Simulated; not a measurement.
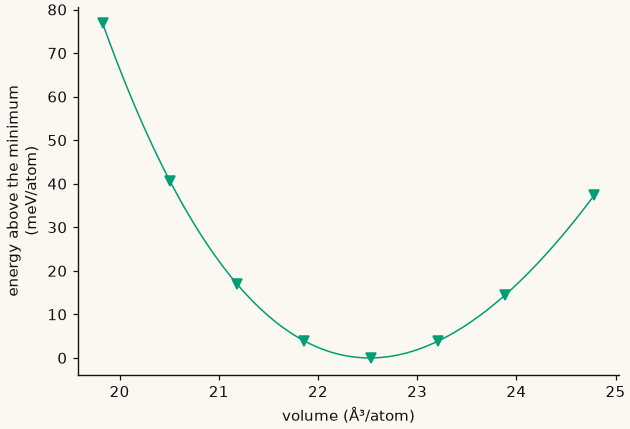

The plot gives the computed energy above the minimum against volume.

Calculation: third-order Birch-Murnaghan fit to density functional energies at scaled volumes of the given relaxed cell, shape and atoms relaxed at each volume (as far as symmetry leaves them free); energies count from the fitted minimum; plane waves with PAW datasets, Γ-centred k mesh. Level: PBE, no spin polarisation.

**For which of these solids was it computed?**
A. Hg, R-3m (No. 166)
B. CsBr, Pm-3m (No. 221)
C. CaSi₂, R-3m (No. 166)

C, CaSi₂: energy above the minimum from 0.0 meV/atom to 76.8 meV/atom, V0 22.52 Å³/atom, B0 61.8 GPa. The others give: CsBr, energy above the minimum from 0.0 meV/atom to 30.3 meV/atom, V0 42.3 Å³/atom, B0 12.2 GPa; Hg, energy above the minimum from −0.8 meV/atom to 19.4 meV/atom, V0 29.65 Å³/atom, B0 9.12 GPa.

For Hg, limits of the calculation: poor fit.

Time and hardware: 24 of the runs behind this needed 1.4 to 72 s of wall time each (median 25 s), on one thread of Arm Neoverse V1. The hosts were shared, and the program was a development build.
